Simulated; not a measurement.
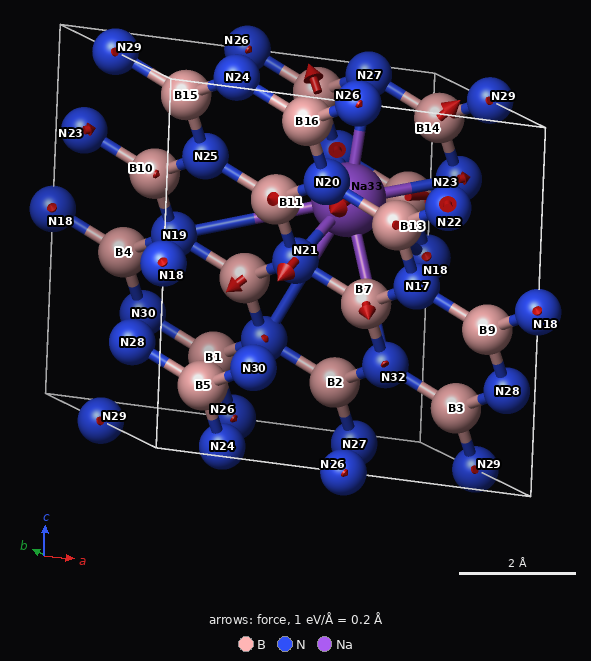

Starting geometry of a defect cell of composition NaB16N16 (cell charge +1) with the computed forces as red arrows. A ball-and-stick model of the cell of the calculation (origin shifted), seen slightly off an axis.

Case: Na interstitial, charge +1, atoms relaxed.

All numbers below come from an electronic-structure code, DFT PBE+D3(BJ), scalar-relativistic, plane waves, PAW.

Input
```yaml
crystal:
  lattice:
    - [-5.0122276282, 2.8938109704, 3.2948837601]
    - [0.0, -5.7876219408, 3.29488376]
    - [5.0122276282, 2.8938109704, 3.2948837601]
  atoms:
    - { symbol: B, position: [0.2496975441, 0.7496975441, 0.9996975441] }
    - { symbol: B, position: [0.4996975441, 0.4996975441, 0.9996975441] }
    - { symbol: B, position: [0.7496975441, 0.2496975441, 0.9996975441] }
    - { symbol: B, position: [0.9996975441, 0.7496975441, 0.2496975441] }
    - { symbol: B, position: [0.9996975441, 0.9996975441, 0.9996975441] }
    - { symbol: B, position: [0.2496975441, 0.4996975441, 0.2496975441] }
    - { symbol: B, position: [0.4996975441, 0.2496975441, 0.2496975441] }
    - { symbol: B, position: [0.7496975441, 0.7496975441, 0.4996975441] }
    - { symbol: B, position: [0.7496975441, 0.9996975441, 0.2496975441] }
    - { symbol: B, position: [0.9996975441, 0.4996975441, 0.4996975441] }
    - { symbol: B, position: [0.2496975441, 0.2496975441, 0.4996975441] }
    - { symbol: B, position: [0.4996975441, 0.7496975441, 0.7496975441] }
    - { symbol: B, position: [0.4996975441, 0.9996975441, 0.4996975441] }
    - { symbol: B, position: [0.7496975441, 0.4996975441, 0.7496975441] }
    - { symbol: B, position: [0.9996975441, 0.2496975441, 0.7496975441] }
    - { symbol: B, position: [0.2496975441, 0.9996975441, 0.7496975441] }
    - { symbol: "N", position: [0.5827354559, 0.0827354559, 0.3327354559] }
    - { symbol: "N", position: [0.8327354559, 0.8327354559, 0.3327354559] }
    - { symbol: "N", position: [0.0827354559, 0.5827354559, 0.3327354559] }
    - { symbol: "N", position: [0.3327354559, 0.0827354559, 0.5827354559] }
    - { symbol: "N", position: [0.3327354559, 0.3327354559, 0.3327354559] }
    - { symbol: "N", position: [0.5827354559, 0.8327354559, 0.5827354559] }
    - { symbol: "N", position: [0.8327354559, 0.5827354559, 0.5827354559] }
    - { symbol: "N", position: [0.0827354559, 0.0827354559, 0.8327354559] }
    - { symbol: "N", position: [0.0827354559, 0.3327354559, 0.5827354559] }
    - { symbol: "N", position: [0.3327354559, 0.8327354559, 0.8327354559] }
    - { symbol: "N", position: [0.5827354559, 0.5827354559, 0.8327354559] }
    - { symbol: "N", position: [0.8327354559, 0.0827354559, 0.0827354559] }
    - { symbol: "N", position: [0.8327354559, 0.3327354559, 0.8327354559] }
    - { symbol: "N", position: [0.0827354559, 0.8327354559, 0.0827354559] }
    - { symbol: "N", position: [0.3327354559, 0.5827354559, 0.0827354559] }
    - { symbol: "N", position: [0.5827354559, 0.3327354559, 0.0827354559] }
    - { symbol: Na, position: [0.5295807551, 0.5396655736, 0.4931589212] }
total_charge: 1
basis:
  ecutwfc: 420
  xc_grid: 2
kpoints:
  mp_grid: { grid: [2, 2, 2], shift: [0.5, 0.5, 0.5] }
hamiltonian:
  xc: pbe
  dispersion: d3bj
scf:
  occupations: { method: gaussian, width: 0.02 }
output:
  forces: true
  stress: false
  eigenvalues: true
  write_density: true
  write_potential: true
  elf: true
  volumetric_format: npy
relax:
  adjacent_minimum: "off"
  f_tol: 0.02
  max_steps: 60
```

Command:
```bash
dft run input.yaml --threads 4 --pin off --max-ram 8192MiB --backend cpu --events-out ev --progress --plain --runs-dir out
```

What follows when this structure is relaxed?

Answer. It isn't relaxed: the largest force vector, on B8, is 5.12 eV/Å. The final displacements follow the starting forces only in part (cosine between the two patterns 0.66). N21 moves most: 0.48 Å along [−1 −1 −1]. By element the largest moves are N 0.48 Å, B 0.34 Å, Na 0.28 Å. The cell doesn't change. Near-neighbour distances that change, for instance: B8–Na33 1.879 → 2.428 Å, N22–Na33 1.934 → 2.377 Å, N23–Na33 1.999 → 2.377 Å, N18–Na33 3.018 → 3.380 Å. Among the angles between lasting bonds that change: B2–N27–Na33 139.7° → 116.9°, N21–Na33–N27 123.0° → 141.9°, B10–N23–Na33 133.4° → 116.8°. Over 5 accepted moves (8 points after the start) the energy falls by 3.020 eV per cell of the calculation. The largest force component goes from 3.9 to 0.0069 eV/Å. The line search rejected the trial step at point 4 of the run, counted from 0. 2 steps only repeated the SCF at the same geometry. The run took 19 s on 4 threads of AMD EPYC 9R45 96-Core Processor (Zen 5), on a shared host, peak memory 0.9 GiB.

Limits of the set-up: the periodic images lie only 6.7 Å apart, so the values are limited by the cell's size; the cell is charged, on a uniform background, and energies carry no finite-size correction.
